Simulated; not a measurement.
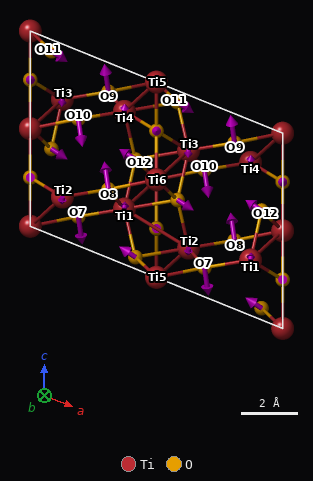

A relaxation of a crystal of Ti₃O₅ (set up in C2/c). The starting structure is drawn; purple arrows show the displacements (the part carried along by the change of the cell is left out), magnified 30 times.

A ball-and-stick model of the conventional cell (2 times the calculation's cell), seen along the b axis. Lengths and directions refer to the drawn axes.

Case: volume × 0.94, shape and atoms relaxed.

Method: DFT PBEsol, scalar-relativistic, plane waves, PAW.

Input file:
```yaml
crystal:
  lattice:
    - [4.905816133, -2.4516405199, -0.0102777756]
    - [4.905816133, 2.4516405199, -0.0102777756]
    - [-2.6265916212, 0.0, 6.5300773229]
  atoms:
    - { symbol: Ti, position: [0.8583961517, 0.887471873, 0.283730111] }
    - { symbol: Ti, position: [0.112528127, 0.1416038483, 0.216269889] }
    - { symbol: Ti, position: [0.1416038483, 0.112528127, 0.716269889] }
    - { symbol: Ti, position: [0.887471873, 0.8583961517, 0.783730111] }
    - { symbol: Ti, position: [0.5, 0.5, 0.0] }
    - { symbol: Ti, position: [0.5, 0.5, 0.5] }
    - { symbol: O, position: [0.5235878519, 0.8569570235, 0.1492012423] }
    - { symbol: O, position: [0.1430429765, 0.4764121481, 0.3507987577] }
    - { symbol: O, position: [0.4764121481, 0.1430429765, 0.8507987577] }
    - { symbol: O, position: [0.8569570235, 0.5235878519, 0.6492012423] }
    - { symbol: O, position: [0.9250276283, 0.2422714972, 0.9401047198] }
    - { symbol: O, position: [0.7577285028, 0.0749723717, 0.5598952802] }
    - { symbol: O, position: [0.0749723717, 0.7577285028, 0.0598952802] }
    - { symbol: O, position: [0.2422714972, 0.9250276283, 0.4401047198] }
    - { symbol: O, position: [0.316810764, 0.683189236, 0.75] }
    - { symbol: O, position: [0.683189236, 0.316810764, 0.25] }
basis:
  ecutwfc: 420
kpoints:
  mp_grid: { grid: [8, 8, 6] }
hamiltonian:
  xc: pbesol
scf:
  occupations: { method: gaussian, width: 0.1 }
output:
  forces: true
  stress: true
  eigenvalues: true
relax:
  adjacent_minimum: "off"
  f_tol: 0.01
  max_steps: 30
  cell: { stress_tol: 0.1, fix: [volume] }
```

Run as
```bash
dft run input.yaml --threads 4 --pin off --max-ram 10240MiB --backend cpu --events-out ev --progress --plain --runs-dir out
```

Question: Which element moves most?

Answer: Oxygen: up to 0.038 Å, against 0.011 Å for titanium.

Question: Describe the change and its energy.

Answer: The largest moves relative to the cell, 0.038 Å, are those of O7, O8, O9 and O10. O7 goes roughly along [0 2 −3]. Largest moves by element: O 0.038 Å, Ti 0.011 Å. The drawn cell changes at constant volume: a 9.812 → 9.753 Å (−0.6 %), b 4.903 → 4.912 Å (+0.2 %), c 7.039 → 7.056 Å (+0.3 %), β 112.0° → 111.8°. Some distances before and after: Ti1–O14 2.121 → 2.136 Å, Ti1–Ti2 2.708 → 2.700 Å, Ti1–Ti6 2.969 → 2.976 Å, Ti1–O12 1.959 → 1.966 Å. The space group stays C2/c (No. 15). After 4 accepted moves (5 points after the start) the energy has fallen by 21.0 meV per cell of the calculation. The largest force component goes from 0.2 to 0.0035 eV/Å. Pressure: 15.34 GPa at the start and 13.93 GPa at the end. At 1 point the geometry stayed and the basis and grid were re-selected for the new cell (energy shift of 0.2 meV per cell of the calculation at most each time). Cost: 96 s on 4 threads of Oxide Virtual Turin-like Processor (Zen 5), on a shared host, peak memory 1.4 GiB.
